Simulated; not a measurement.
```
P
1.0
     9.20000    0.00000    0.00000
     0.00000    9.20000    0.00000
     0.00000    0.00000    7.40000
P
4
Cartesian
  4.6000 4.6000 0.0000
  0.0000 0.0000 0.0000
  0.0000 4.6000 4.6250
  4.6000 0.0000 2.7750
```

Space group P4/nmm; a cell that goes back to a database of computed crystals (as listed there, or changed since), not necessarily the ambient phase; spin-polarised.

Theory: DFT PBEsol, scalar-relativistic, plane waves, PAW.

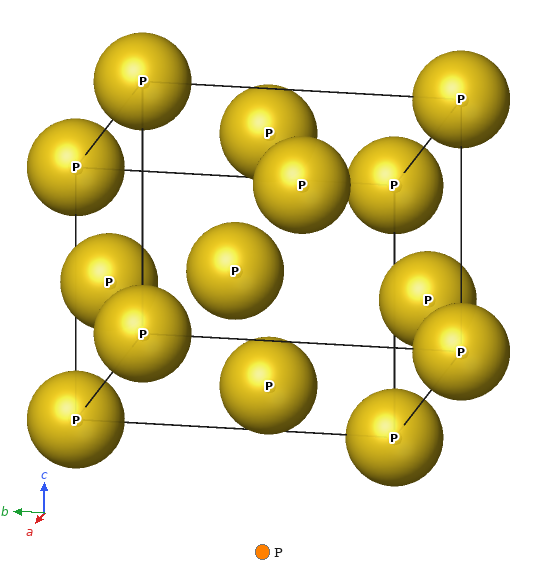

P. Isosurfaces of the magnetisation density (up minus down) at +0.08 (yellow) and −0.08 e/Å³ (cyan), seen at an oblique angle.

Core electrons are frozen (PAW), and the valence fields are smoothed inside the atomic spheres.

Q: Which atoms carry the moments, and with what signs?

A: The largest spin moments sit on P: +2.9 μB (×4) in one cell of 4 atoms: parallel moments (a ferromagnetic arrangement) in this solution. The cell of the calculation (4 atoms) carries 12.0 μB of net spin moment. Only one sign reaches the isovalue.

Timing: a run of the PBEsol single point behind this (4 atoms in its input) took 54 s on one thread of Arm Neoverse V1, with a peak memory of 0.89 GiB. The host was shared, so the time is rough. The program was a development build.
